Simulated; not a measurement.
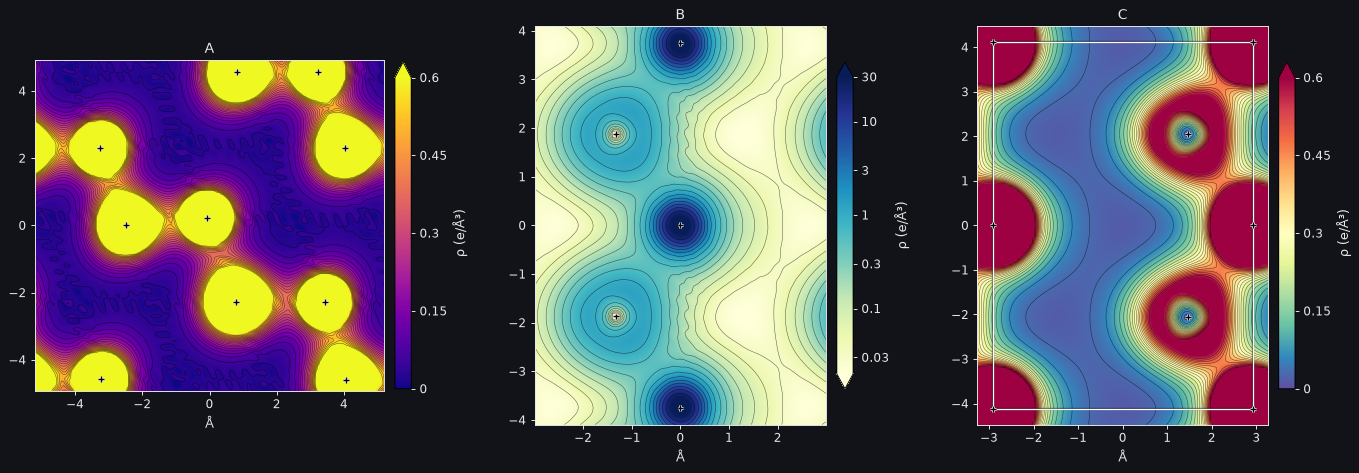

The valence electron density of 3 systems, each on a plane through atoms (crosses mark nuclei in the plane).

All numbers below come from DFT LDA, scalar-relativistic, plane waves, PAW.

System 1: Ga₁₆TeAs₁₅ (cell with a defect), the (010) plane of the calculation cell. The program warned that a starting moment wasn't kept; spin-polarised, but the moments vanished.

```
Ga Te As
1.0
    -5.60338    5.60338   -5.60338
     5.60338   -5.60338   -5.60338
    -5.60338   -5.60338    5.60338
Ga Te As
16 1 15
Direct
  0.22752 0.72831 0.97761
  0.00016 0.74849 0.24986
  0.75143 0.75267 0.50157
  0.49966 0.50080 0.99816
  0.49978 0.74853 0.75026
  0.24738 0.50064 0.24974
  0.99916 0.49989 0.49771
  0.75143 0.25221 0.00208
  0.74705 0.49986 0.74933
  0.49977 0.27241 0.24979
  0.25196 0.25233 0.50172
  0.00007 0.00035 0.99810
  0.99941 0.24811 0.74949
  0.77136 0.00039 0.24979
  0.49975 0.00044 0.52226
  0.24743 0.00026 0.75016
  0.49945 0.00035 0.24998
  0.24598 0.00045 0.50056
  0.99944 0.00030 0.74988
  0.75046 0.74687 0.24982
  0.75034 0.00041 0.99626
  0.49946 0.74652 0.50034
  0.24902 0.74972 0.74539
  0.99939 0.50028 0.24993
  0.99519 0.74956 0.99905
  0.75324 0.50477 0.50355
  0.49954 0.50041 0.74999
  0.24611 0.25107 0.24986
  0.24897 0.49615 0.99928
  0.00391 0.25387 0.50343
  0.75351 0.25418 0.75430
  0.49948 0.25088 0.99600
```

System 2: ZnS, the (011) plane of the conventional cell. Space group F-43m; a cell that goes back to a database of computed crystals (as listed there, or changed since), not necessarily the ambient phase.

```
CELL_PARAMETERS angstrom
5.29685 0.00000 0.00000
0.00000 0.00000 -5.29685
0.00000 5.29685 0.00000
ATOMIC_POSITIONS crystal
Zn 0.50000 0.50000 0.00000
Zn 0.00000 0.50000 0.50000
Zn 0.00000 0.00000 0.00000
Zn 0.50000 0.00000 0.50000
S 0.75000 0.75000 0.25000
S 0.25000 0.75000 0.75000
S 0.25000 0.25000 0.25000
S 0.75000 0.25000 0.75000
```

System 3: InP, the (011) plane of the conventional cell. Space group F-43m; a cell that goes back to a database of computed crystals (as listed there, or changed since), not necessarily the ambient phase.

Q: Match each panel to its system.

A: Panel A is system 1, Ga₁₆TeAs₁₅: the plane holds Ga, Te and As. Ga–As (2.40 Å): ρ at the midpoint is about 0.52 e/Å³. Panel B is system 2, ZnS: the plane holds Zn and S. Zn–S (2.29 Å): the density is about 0.55 e/Å³ at the midpoint. Panel C is system 3, InP: the plane holds In and P. In–P (2.52 Å): ρ at the midpoint is about 0.46 e/Å³.

Wall times: LDA cell relaxation (2 runs, 2 atoms), 7.5 to 8.5 s each on 4 to 8 threads; LDA relaxation (32 atoms), 25 min on 4 threads. They ran on AMD EPYC (Zen 3) or Intel Xeon at 2.7 GHz. Launch command of the longest: `dft run input.yaml --threads 4 --pin off --max-ram 8192MiB --backend cpu --events-out ev --progress --plain --runs-dir out`. Each time covers all that its run computed. The hosts were shared, so the times are rough. The program was a development build.
